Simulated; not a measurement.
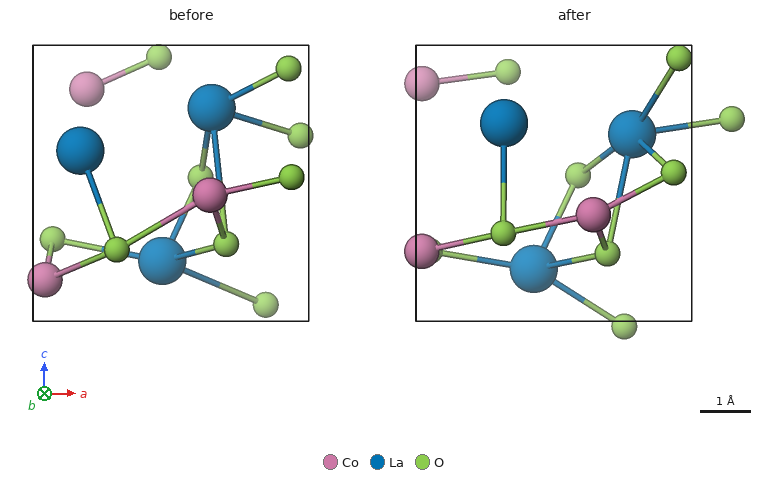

The structure of an amorphous cell of composition LaCoO₃ (coarse preliminary run) before (left) and after (right) a relaxation, at one scale.

Style: ball-and-stick. Shown: the cell of the calculation, along the b axis.

The calculation used an electronic-structure code, DFT PBEsol, scalar-relativistic, plane waves, PAW. (plane-wave cutoff 420 eV; k-point mesh 1 × 1 × 1; occupations gaussian; smearing width 0.1 eV; collinear spin; atoms relaxed in a fixed cell; force threshold 0.3 eV/Å; at most 10 steps)

### What changed between the two?

The relaxation stopped without meeting its thresholds, so the last structure isn't shown to be converged. It used up its limit of 10 steps. Over 9 geometry steps the energy falls by 885 meV per atom. The largest force component goes from 5.8 to 0.96 eV/Å. The atom that moves furthest is an O atom (1.06 Å roughly along [3 −1 1]). By element the largest moves are O 1.06 Å, La 1.01 Å, Co 0.98 Å. The cell stays as it was. Some distances before and after: Co–La 4.144 → 2.940 Å, Co–La 3.960 → 2.786 Å, Co–O 3.092 → 1.959 Å, La–O 3.213 → 2.084 Å. New near contacts form, among them: Co–O (2.68 → 1.80 Å), Co–O (3.09 → 1.96 Å), La–O (3.21 → 2.08 Å), La–O (3.23 → 2.41 Å). Bond angles that change, for instance: O–Co–O 146.7° → 79.2°, O–Co–O 109.3° → 162.5°, Co–O–La 108.5° → 159.2°. Cost: 12 s on 8 threads of Arm Neoverse V2 (shared host), peak memory 0.44 GiB.

Limits of the set-up: the periodic images lie only 5.6 Å apart, so the values are limited by the cell's size.
